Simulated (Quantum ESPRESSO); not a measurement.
# Density-of-states run of SnAs (part 1 of 2)

The run: density-of-states run of SnAs (2 atoms in the cell). Method and program: Kohn-Sham DFT of a periodic cell, PBEsol, PseudoDojo 0.4 SR PBEsol stringent, no spin polarisation (Quantum ESPRESSO 7.5).

The structure derives from an entry of the Crystallography Open Database.

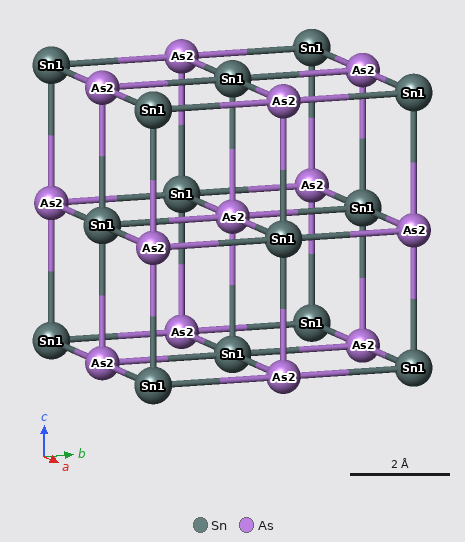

Figure 1. The structure (ball-and-stick view of the cell 4 times as large as that of the calculation, set on its symmetry axes, seen slightly off an axis; atoms are numbered from 1 in the order of the input).

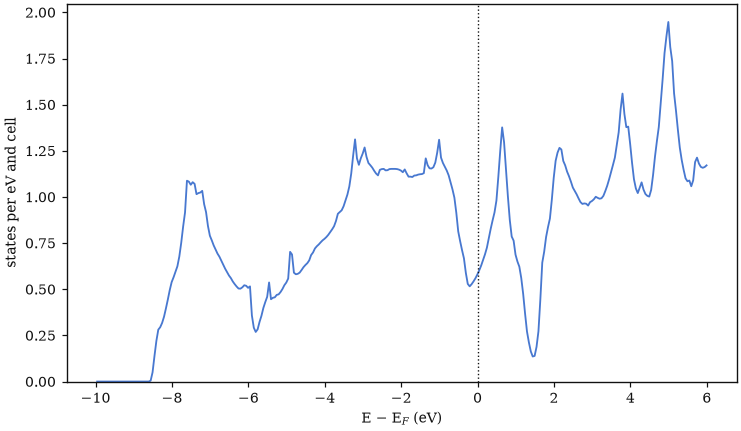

Figure 2. Density of states from the levels on the mesh of the run, whose fine structure reflects that mesh, with energies from the Fermi level of the run. At the top of the window the curve may fall because the computed bands end.

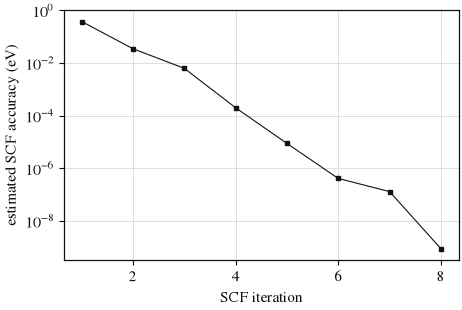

Figure 3. Convergence of the self-consistent field: estimated SCF accuracy against the iteration. The field takes 8 iterations in all.

The input that produced these results follows, with the program's output.

### Input file
```
&CONTROL
  calculation = 'scf'
  prefix = 'pwscf'
  outdir = './tmp'
  pseudo_dir = './pseudo'
  tprnfor = .true.
  tstress = .true.
  disk_io = 'low'
/
&SYSTEM
  ibrav = 0
  A = 4.01707362
  nat = 2
  ntyp = 2
  ecutwfc = 104
  nbnd = 31
  occupations = 'smearing'
  smearing = 'gaussian'
  degauss = 0.00367493
/
&ELECTRONS
  conv_thr = 4d-10
  electron_maxstep = 120
  mixing_beta = 0.5
/
ATOMIC_SPECIES
Sn   118.7100 Sn.upf
As    74.9216 As.upf
CELL_PARAMETERS alat
   0.0000000000    0.7071067819    0.7071067819
   0.7071067819    0.0000000000    0.7071067819
   0.7071067819    0.7071067819    0.0000000000
ATOMIC_POSITIONS alat
Sn     0.0000000000    0.0000000000    0.0000000000
As     0.7071067819    0.7071067819    0.7071067819
K_POINTS automatic
8 8 8 0 0 0
```

### File nscf.in
```
&CONTROL
  calculation = 'nscf'
  prefix = 'pwscf'
  outdir = './tmp'
  pseudo_dir = './pseudo'
  disk_io = 'low'
/
&SYSTEM
  ibrav = 0
  A = 4.01707362
  nat = 2
  ntyp = 2
  ecutwfc = 104
  nbnd = 31
  occupations = 'tetrahedra_opt'
/
&ELECTRONS
  conv_thr = 1d-08
  electron_maxstep = 120
  mixing_beta = 0.5
/
ATOMIC_SPECIES
Sn   118.7100 Sn.upf
As    74.9216 As.upf
CELL_PARAMETERS alat
   0.0000000000    0.7071067819    0.7071067819
   0.7071067819    0.0000000000    0.7071067819
   0.7071067819    0.7071067819    0.0000000000
ATOMIC_POSITIONS alat
Sn     0.0000000000    0.0000000000    0.0000000000
As     0.7071067819    0.7071067819    0.7071067819
K_POINTS automatic
12 12 12 0 0 0
```

### File dos.in
```
&DOS
  prefix = 'pwscf'
  outdir = './tmp'
  fildos = 'dos.dat'
  Emin = -2
  Emax = 23
  DeltaE = 0.05
/
```

Launch command:
```bash
OMP_NUM_THREADS=1 pw.x -in pw.in > pw.out
OMP_NUM_THREADS=1 pw.x -in nscf.in > nscf.out
OMP_NUM_THREADS=1 dos.x -in dos.in > dos.out
```

### The program's output
```
This program is part of the open-source Quantum ESPRESSO suite
     for quantum simulation of materials; please cite
         "P. Giannozzi et al., J. Phys.:Condens. Matter 21 395502 (2009);
         "P. Giannozzi et al., J. Phys.:Condens. Matter 29 465901 (2017);
         "P. Giannozzi et al., J. Chem. Phys. 152 154105 (2020);
          URL
     in publications or presentations arising from this work. More details at

     Message from routine setup:
     using ibrav=0 with symmetry is DISCOURAGED, use correct ibrav instead

     G-vector sticks info
     --------------------
     sticks:   dense  smooth     PW     G-vecs:    dense   smooth      PW
     Sum        1651    1651    475                44375    44375    6855

     Using Slab Decomposition

     bravais-lattice index     =            0
     lattice parameter (alat)  =       7.5912  a.u.
     unit-cell volume          =     309.3221 (a.u.)^3
     number of atoms/cell      =            2
     number of atomic types    =            2
     number of electrons       =        45.00
     number of Kohn-Sham states=           31
     kinetic-energy cutoff     =     104.0000  Ry
     charge density cutoff     =     416.0000  Ry
     scf convergence threshold =      4.0E-10
     mixing beta               =       0.5000
     number of iterations used =            8  plain     mixing
     Exchange-correlation= PBESOL
                           (   1   4  10   8   0   0   0)

     celldm(1)=   7.591169  celldm(2)=   0.000000  celldm(3)=   0.000000
     celldm(4)=   0.000000  celldm(5)=   0.000000  celldm(6)=   0.000000

     crystal axes: (cart. coord. in units of alat)
               a(1) = (   0.000000   0.707107   0.707107 )
               a(2) = (   0.707107   0.000000   0.707107 )
               a(3) = (   0.707107   0.707107   0.000000 )

     reciprocal axes: (cart. coord. in units 2 pi/alat)
               b(1) = ( -0.707107  0.707107  0.707107 )
               b(2) = (  0.707107 -0.707107  0.707107 )
               b(3) = (  0.707107  0.707107 -0.707107 )

     PseudoPot. # 1 for Sn read from file:
     Sn.upf
     Pseudo is Norm-conserving + core correction, Zval = 22.0
     Generated using ONCVPSP code by D. R. Hamann
     Using radial grid of 1628 points,  6 beta functions with:
                l(1) =   0
                l(2) =   0
                l(3) =   1
                l(4) =   1
                l(5) =   2
                l(6) =   2

     PseudoPot. # 2 for As read from file:
     As.upf
     Pseudo is Norm-conserving + core correction, Zval = 23.0
     Generated using ONCVPSP code by D. R. Hamann
     Using radial grid of 1342 points,  6 beta functions with:
                l(1) =   0
                l(2) =   0
                l(3) =   1
                l(4) =   1
                l(5) =   2
                l(6) =   2

     atomic species   valence    mass     pseudopotential
     Sn               22.00   118.71000     Sn( 1.00)
     As               23.00    74.92160     As( 1.00)

     48 Sym. Ops., with inversion, found

   Cartesian axes

     site n.     atom                  positions (alat units)
         1        Sn     tau(   1) = (   0.0000000   0.0000000   0.0000000  )
         2        As     tau(   2) = (   0.7071068   0.7071068   0.7071068  )

     number of k points=    29  Gaussian smearing, width (Ry)=  0.0037
                       cart. coord. in units 2pi/alat
        k(    1) = (   0.0000000   0.0000000   0.0000000), wk =   0.0039062
        k(    2) = (   0.0883883   0.0883883  -0.0883883), wk =   0.0312500
        k(    3) = (   0.1767767   0.1767767  -0.1767767), wk =   0.0312500
        k(    4) = (   0.2651650   0.2651650  -0.2651650), wk =   0.0312500
        k(    5) = (  -0.3535534  -0.3535534   0.3535534), wk =   0.0156250
        k(    6) = (   0.1767767   0.0000000   0.0000000), wk =   0.0234375
        k(    7) = (   0.2651650   0.0883883  -0.0883883), wk =   0.0937500
        k(    8) = (   0.3535534   0.1767767  -0.1767767), wk =   0.0937500
        k(    9) = (  -0.2651650  -0.4419417   0.4419417), wk =   0.0937500
        k(   10) = (  -0.1767767  -0.3535534   0.3535534), wk =   0.0937500
        k(   11) = (  -0.0883883  -0.2651650   0.2651650), wk =   0.0937500
        k(   12) = (   0.0000000  -0.1767767   0.1767767), wk =   0.0468750
        k(   13) = (   0.3535534   0.0000000   0.0000000), wk =   0.0234375
        k(   14) = (   0.4419417   0.0883883  -0.0883883), wk =   0.0937500
        k(   15) = (  -0.1767767  -0.5303301   0.5303301), wk =   0.0937500
        k(   16) = (  -0.0883883  -0.4419417   0.4419417), wk =   0.0937500
        k(   17) = (   0.0000000  -0.3535534   0.3535534), wk =   0.0468750
        k(   18) = (   0.5303301   0.0000000   0.0000000), wk =   0.0234375
        k(   19) = (  -0.0883883  -0.6187184   0.6187184), wk =   0.0937500
        k(   20) = (   0.0000000  -0.5303301   0.5303301), wk =   0.0468750
        k(   21) = (  -0.7071068   0.0000000   0.0000000), wk =   0.0117188
        k(   22) = (   0.3535534   0.1767767   0.0000000), wk =   0.0937500
        k(   23) = (  -0.2651650  -0.4419417   0.6187184), wk =   0.1875000
        k(   24) = (  -0.1767767  -0.3535534   0.5303301), wk =   0.0937500
        k(   25) = (  -0.1767767  -0.5303301   0.7071068), wk =   0.0937500
        k(   26) = (  -0.0883883  -0.4419417   0.6187184), wk =   0.1875000
        k(   27) = (   0.0000000  -0.3535534   0.5303301), wk =   0.0937500
        k(   28) = (  -0.7071068   0.1767767   0.0000000), wk =   0.0468750
        k(   29) = (  -0.7071068   0.3535534   0.0000000), wk =   0.0234375

     Dense  grid:    44375 G-vectors     FFT dimensions: (  50,  50,  50)

     Check: negative core charge=   -0.000009

     Initial potential from superposition of free atoms

     starting charge      44.9984, renormalised to      45.0000
     Starting wfcs are   26 randomized atomic wfcs +    5 random wfcs

     Self-consistent Calculation

     iteration #  1     ecut=   104.00 Ry     beta= 0.50
     Davidson diagonalization with overlap
     ethr =  1.00E-02,  avg # of iterations =  4.3

     Threshold (ethr) on eigenvalues was too large:
     Diagonalizing with lowered threshold

     Davidson diagonalization with overlap
     ethr =  6.18E-05,  avg # of iterations =  3.4

     total energy              =   -1053.05042193 Ry
     estimated scf accuracy    <       0.02772676 Ry

     iteration #  2     ecut=   104.00 Ry     beta= 0.50
     Davidson diagonalization with overlap
     ethr =  6.16E-05,  avg # of iterations =  2.1

     total energy              =   -1053.05582833 Ry
     estimated scf accuracy    <       0.00255387 Ry

     iteration #  3     ecut=   104.00 Ry     beta= 0.50
     Davidson diagonalization with overlap
     ethr =  5.68E-06,  avg # of iterations =  2.3

     total energy              =   -1053.05611966 Ry
     estimated scf accuracy    <       0.00046446 Ry

     iteration #  4     ecut=   104.00 Ry     beta= 0.50
     Davidson diagonalization with overlap
     ethr =  1.03E-06,  avg # of iterations =  1.2

     total energy              =   -1053.05614032 Ry
     estimated scf accuracy    <       0.00001495 Ry

     iteration #  5     ecut=   104.00 Ry     beta= 0.50
     Davidson diagonalization with overlap
     ethr =  3.32E-08,  avg # of iterations =  2.0

     total energy              =   -1053.05614206 Ry
     estimated scf accuracy    <       0.00000065 Ry

     iteration #  6     ecut=   104.00 Ry     beta= 0.50
     Davidson diagonalization with overlap
     ethr =  1.44E-09,  avg # of iterations =  2.2

     total energy              =   -1053.05614211 Ry
     estimated scf accuracy    <       0.00000003 Ry

     iteration #  7     ecut=   104.00 Ry     beta= 0.50
     Davidson diagonalization with overlap
     ethr =  6.96E-11,  avg # of iterations =  2.0

     total energy              =   -1053.05614211 Ry
     estimated scf accuracy    <          9.8E-09 Ry

     iteration #  8     ecut=   104.00 Ry     beta= 0.50
     Davidson diagonalization with overlap
     ethr =  2.18E-11,  avg # of iterations =  2.0

     End of self-consistent calculation

          k = 0.0000 0.0000 0.0000 (  5577 PWs)   bands (ev):

  -171.5042-116.1381-115.0738-115.0738-115.0738 -71.9638 -71.9638 -71.9638
   -22.2853 -22.2853 -22.2796 -22.2796 -22.2796  -8.2527  -8.2527  -8.2427
    -8.2427  -8.2427  -0.1119  10.7217  12.1451  12.1451  12.1451  18.8286
    18.8286  18.8286  19.2641  19.2641  19.2641  21.2415  22.2193

          k = 0.0884 0.0884-0.0884 (  5579 PWs)   bands (ev):

  -171.5042-116.1381-115.0738-115.0738-115.0738 -71.9638 -71.9638 -71.9638
   -22.2852 -22.2852 -22.2796 -22.2795 -22.2795  -8.2548  -8.2548  -8.2422
    -8.2396  -8.2396   0.0798   9.3074  12.1656  12.1656  13.1697  17.7706
    17.7706  17.8284  19.2893  19.7185  19.7185  22.7754  23.5907

          k = 0.1768 0.1768-0.1768 (  5543 PWs)   bands (ev):

  -171.5042-116.1381-115.0738-115.0738-115.0738 -71.9639 -71.9638 -71.9638
   -22.2850 -22.2850 -22.2794 -22.2792 -22.2792  -8.2612  -8.2612  -8.2411
    -8.2310  -8.2310   0.6380   7.3222  12.2632  12.2632  13.9439  16.2662
    16.2662  16.7313  19.8218  20.8604  20.8604  25.7318  26.1991

          k = 0.2652 0.2652-0.2652 (  5540 PWs)   bands (ev):

  -171.5042-116.1381-115.0738-115.0738-115.0738 -71.9639 -71.9638 -71.9638
   -22.2848 -22.2848 -22.2792 -22.2788 -22.2788  -8.2678  -8.2678  -8.2402
    -8.2220  -8.2220   1.4694   5.5398  12.4708  12.4708  14.1118  15.0950
    15.0950  15.9969  21.4547  22.6085  22.6085  26.6750  27.7787

          k =-0.3536-0.3536 0.3536 (  5564 PWs)   bands (ev):

  -171.5042-116.1381-115.0738-115.0738-115.0738 -71.9639 -71.9638 -71.9638
   -22.2847 -22.2847 -22.2792 -22.2786 -22.2786  -8.2706  -8.2706  -8.2398
    -8.2183  -8.2183   2.0507   4.6279  12.6250  12.6250  14.1154  14.6047
    14.6047  15.7354  23.1503  24.4116  24.4116  24.8535  25.5603
```

The Quantum ESPRESSO run behind this (2 atoms in its input) took 2.6 min on one thread of Arm Neoverse V2. The host was shared with other jobs.
